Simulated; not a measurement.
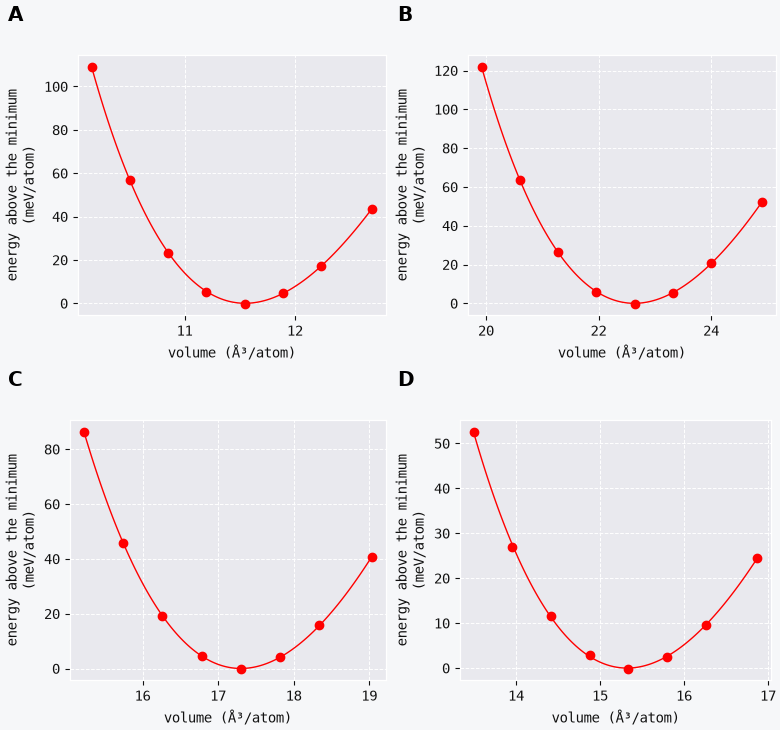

Each panel shows the energy above the minimum against volume for one of these solids: In₂Pt, Fm-3m (No. 225); ScCu, Pm-3m (No. 221); Zn, P6_3/mmc (No. 194); ZrO₂, P4_2/nmc (No. 137).

Calculation: third-order Birch-Murnaghan fit to density functional energies at scaled volumes of the given relaxed cell, shape and atoms relaxed at each volume (as far as symmetry leaves them free); energies count from the fitted minimum; plane waves with PAW datasets, Γ-centred k mesh. Level: PBE, no spin polarisation.

Which panel belongs to which solid?

A is ZrO₂ (energy above the minimum from −0.1 meV/atom to 108.9 meV/atom, V0 11.55 Å³/atom, B0 154 GPa); B is In₂Pt (energy above the minimum from −0.1 meV/atom to 121.6 meV/atom, V0 22.64 Å³/atom, B0 90.8 GPa); C is ScCu (energy above the minimum from 0.0 meV/atom to 86.2 meV/atom, V0 17.3 Å³/atom, B0 88.9 GPa); D is Zn (energy above the minimum from −0.1 meV/atom to 52.5 meV/atom, V0 15.32 Å³/atom, B0 60.3 GPa).

Run times: 32 of the runs behind this (inputs of 2 to 6 atoms) needed 4.2 to 43 s of wall time each (median 17 s), on one thread of Arm Neoverse V1 or Arm Neoverse V2. The hosts were shared, so the times are rough. The program was a development build.
